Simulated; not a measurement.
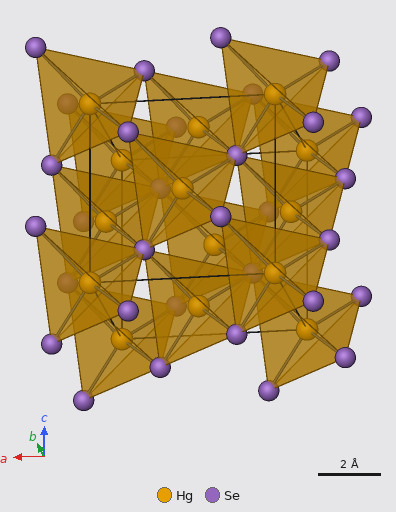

A crystal of HgSe (set up in F-43m), before the relaxation. A polyhedral model of the conventional cell (4 times the calculation's cell), seen from a free direction. Lengths and directions refer to the drawn axes.

The run lets cell and atoms move.

Computed with Kohn-Sham DFT of a periodic cell, PBEsol0, built-in PAW.

Input file:
```yaml
crystal:
  lattice:
    - [0.0, 3.039, 3.039]
    - [3.039, 0.0, 3.039]
    - [3.039, 3.039, 0.0]
  atoms:
    - { symbol: Hg, position: [0.0, 0.0, 0.0] }
    - { symbol: Se, position: [0.75, 0.75, 0.75] }
hamiltonian:
  xc: { exchange: pbesol, correlation: pbesol, exx: { coeff: 0.25 } }
  pseudopotentials: { kind: paw }
kpoints:
  mp_grid: { grid: [4, 4, 4] }
scf:
  occupations: { method: fermi_dirac, width: 0.05 }
output:
  forces: true
  stress: true
relax:
  f_tol: 0.01
  max_steps: 40
  cell: { stress_tol: 0.05 }
```

Run as
```bash
dft run input.yaml --threads 2 --pin off --max-ram 5632MiB --backend cpu --events-out ev --progress --plain --runs-dir out
```

What does the optimiser find from here?

The atoms keep their places relative to the cell (all moves are under 0.005 Å). The volume changes by +1.4 %, with a = b = c 6.078 → 6.107 Å (+0.5 %). Near-neighbour distances that change, for instance: Hg–Se 2.632 → 2.644 Å. The space group stays F-43m (No. 216). Over 2 accepted moves (3 points after the start) the energy falls by 1.0 meV per atom. All forces vanish by symmetry, so only the cell relaxes. Pressure: 0.82 GPa at the start and −0.01 GPa at the end. The SCF was repeated once at an unchanged geometry on a basis and grid sized afresh for the cell, which shifted the energy by 0.1 meV per atom at most.

The PBEsol0 cell relaxation behind this (2 atoms in its input) took 97 s on 2 threads of Intel Xeon at 2.5 GHz (Skylake/Cascade Lake), with a peak memory of 0.86 GiB. The host was shared with other jobs. The program was a development build.
